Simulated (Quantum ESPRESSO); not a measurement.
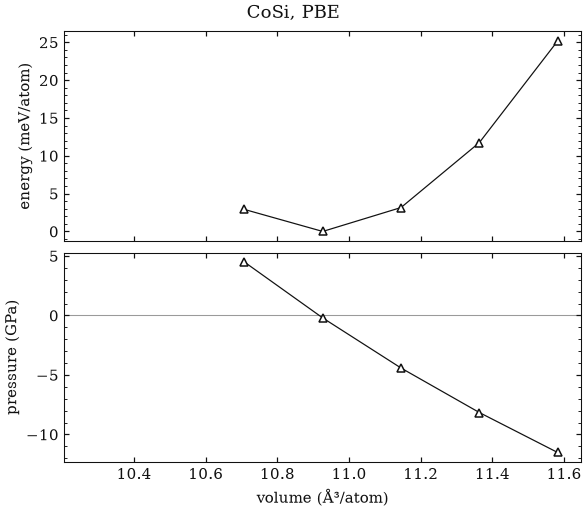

The plot gives the computed energy and pressure against volume for CoSi, space group P2_13 (No. 198).

Cell as given: a = 4.438 Å, b = 4.438 Å, c = 4.438 Å, α = 90.00°, β = 90.00°, γ = 90.00°; 8 atoms.

Calculation (Quantum ESPRESSO 7.5): plane-wave DFT, collinear spins; energies at scaled volumes of the given cell, shape and fractions fixed, counted from the fit's minimum, third-order Birch-Murnaghan fit. Level: PBE, collinear spin.

k mesh 3×3×3; occupations Fermi–Dirac; smearing width 0.05 eV; potentials PseudoDojo 0.4.1 SR PBE standard; wave cutoff 1306 eV; density cutoff 5225 eV.

The points at volume 10.27 Å³/atom and 10.49 Å³/atom are left out of the plot. What values does the calculation give there?

```csv
volume (Å³/atom),energy (meV/atom),pressure (GPa)
10.27,29.84,15.60
10.49,12.59,9.73
```

Note: coarse k mesh; the atomic fractions, and in a volume scan the shape, are frozen while scaling, which makes layered, chain and framework solids too stiff.

Time and hardware: the PBE equation of state behind this (8 atoms in its input) needed 14 min of wall time on one thread of Arm Neoverse V2. Command: `OMP_NUM_THREADS=1 pw.x -in pw.in > pw.out`. The host was shared, so the time is rough.
